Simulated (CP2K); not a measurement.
Input file:

```
&GLOBAL
  PROJECT rb_scf
  RUN_TYPE ENERGY_FORCE
  PRINT_LEVEL LOW
&END GLOBAL
&FORCE_EVAL
  METHOD QS
  STRESS_TENSOR ANALYTICAL
  &DFT
    BASIS_SET_FILE_NAME BASIS_MOLOPT
    POTENTIAL_FILE_NAME GTH_POTENTIALS
    &MGRID
      CUTOFF 450
      REL_CUTOFF 60
      NGRIDS 4
    &END MGRID
    &QS
      METHOD GPW
      EPS_DEFAULT 1.0E-10
    &END QS
    &KPOINTS
      SCHEME MONKHORST-PACK 5 5 5
      GAMMA_CENTERED T
      SYMMETRY T
      SYMMETRY_BACKEND SPGLIB
    &END KPOINTS
    &SCF
      SCF_GUESS ATOMIC
      EPS_SCF 1.0E-6
      MAX_SCF 100
      ADDED_MOS 8
      CHOLESKY OFF
      EPS_EIGVAL 1.0E-7
      &DIAGONALIZATION ON
        ALGORITHM STANDARD
      &END DIAGONALIZATION
      &MIXING ON
        METHOD BROYDEN_MIXING
        ALPHA 0.4
        BETA 1.5
        NBUFFER 8
      &END MIXING
      &SMEAR ON
        METHOD FERMI_DIRAC
        ELECTRONIC_TEMPERATURE [K] 580.226
      &END SMEAR
    &END SCF
    &XC
      &XC_FUNCTIONAL
        &LDA_X
        &END LDA_X
        &LDA_C_PW
        &END LDA_C_PW
      &END XC_FUNCTIONAL
    &END XC
    &PRINT
      &KPOINTS ON
      &END KPOINTS
      &MULLIKEN ON
        &EACH
          QS_SCF 0
          GEO_OPT 0
          CELL_OPT 0
          MD 0
        &END EACH
        ADD_LAST NUMERIC
      &END MULLIKEN
      &MO ON
        ENERGIES T
        OCCUPATION_NUMBERS T
        &EACH
          QS_SCF 0
          GEO_OPT 0
          CELL_OPT 0
          MD 0
        &END EACH
        ADD_LAST NUMERIC
      &END MO
      &E_DENSITY_CUBE ON
        STRIDE 1
        &EACH
          QS_SCF 0
          GEO_OPT 0
          CELL_OPT 0
          MD 0
        &END EACH
        ADD_LAST NUMERIC
      &END E_DENSITY_CUBE
      &V_HARTREE_CUBE ON
        STRIDE 1
        &EACH
          QS_SCF 0
          GEO_OPT 0
          CELL_OPT 0
          MD 0
        &END EACH
        ADD_LAST NUMERIC
      &END V_HARTREE_CUBE
      &ELF_CUBE ON
        STRIDE 1
        &EACH
          QS_SCF 0
          GEO_OPT 0
          CELL_OPT 0
          MD 0
        &END EACH
        ADD_LAST NUMERIC
      &END ELF_CUBE
    &END PRINT
  &END DFT
  &SUBSYS
    &CELL
      A 4.8540723882 0.0000000000 0.0000000000
      B -1.6180241294 4.5764633361 0.0000000000
      C -1.6180241294 -2.2882316680 3.9633335086
      PERIODIC XYZ
    &END CELL
    &COORD
      Rb  0.0000000000 0.0000000000 0.0000000000
    &END COORD
    &KIND Rb
      BASIS_SET DZVP-MOLOPT-SR-GTH-q9
      POTENTIAL GTH-PADE-q9
    &END KIND
    &PRINT
      &ATOMIC_COORDINATES ON
      &END ATOMIC_COORDINATES
      &CELL ON
      &END CELL
      &SYMMETRY ON
      &END SYMMETRY
    &END PRINT
  &END SUBSYS
  &PRINT
    &FORCES ON
    &END FORCES
    &STRESS_TENSOR ON
    &END STRESS_TENSOR
  &END PRINT
&END FORCE_EVAL
```

Command:

```sh
OMP_NUM_THREADS=1 cp2k.psmp -i rb_scf.inp -o rb_scf.out
```

Below, planes, directions and counts refer to the conventional cell (a = 5.61 Å, b = 5.60 Å, c = 5.61 Å, α = 90.00°, β = 90.00°, γ = 90.00°).

Space group Im-3m.

All numbers below come from Kohn-Sham DFT of a periodic cell, LDA, GTH-PADE with SR-DZVP basis (CP2K).

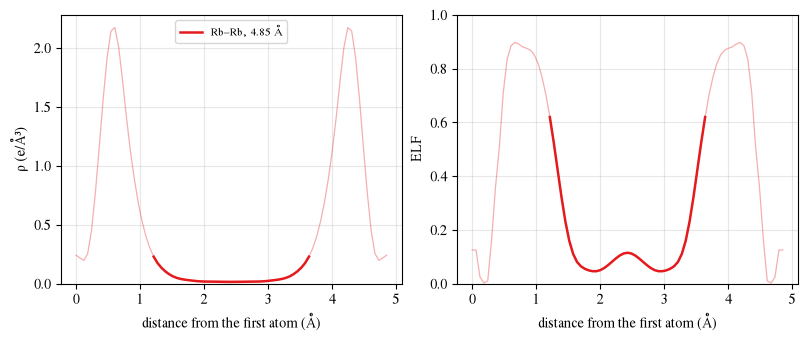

Rb. Valence pseudo-density and electron localisation function along straight lines between neighbouring atoms. Thin, pale parts lie inside the atomic spheres.

In a pseudopotential calculation such maps are meaningful between the atoms, not at the nuclei.

What can be read from the curves?

Rb–Rb (4.85 Å): the density is about 0.01 e/Å³ at the midpoint; the ELF is about 0.10 at the midpoint; no shared electron pair shows on this line.

The LDA single point behind this took 14 s of wall time on one thread of Arm Neoverse V2. The host was shared with other jobs.
